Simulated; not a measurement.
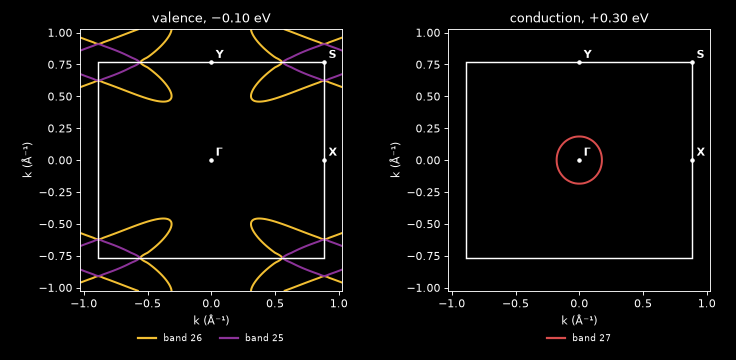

A InClO monolayer (space group of the slab cell Pmmn): constant-energy contours at both band edges (energies from each edge).

Level of theory: DFT PBE, scalar-relativistic, plane waves, PAW; levels and slopes on a dense k mesh at the converged density. No spin polarisation. Mesh 46×40×1, interpolated with the band slopes. Cell and positions as given, without relaxation. The cell comes from a database of computed structures, not from a measurement.

Masses come from a second pass at points close to the extrema; at the energies drawn a band may no longer be parabolic.

> What kind of gap has this crystal, and what size does the calculation give?

The gap is indirect, 2.78 eV at this level of theory (semilocal functionals give gaps that are too small, and can reorder valleys that lie close).

> Give the valleys and their effective masses.

Valence band (extrema up to 0.10 eV from the edge): one maximum at S, two bands meeting there. Band 26 forms the valence edge; band 25 meets it there.
Conduction band (extrema up to 0.30 eV from the edge): one minimum at Γ, principal masses 0.36 and 0.42 mₑ. Band 27 forms the conduction edge.

Spin-orbit coupling, left out here, can change the gap, its kind, the place of the band edges and the masses, since the compound holds In.

Timing: the run behind this (6 atoms in its input) took 2.7 min of wall time on 2 threads of Arm Neoverse V1, with a peak memory of 2.2 GiB. Launch command: `dft run input.yaml --threads 2 --pin off --max-ram 5120MiB --backend cpu --events-out ev --progress --plain --runs-dir out`. The host was shared, so the time is rough. The program was a development build.
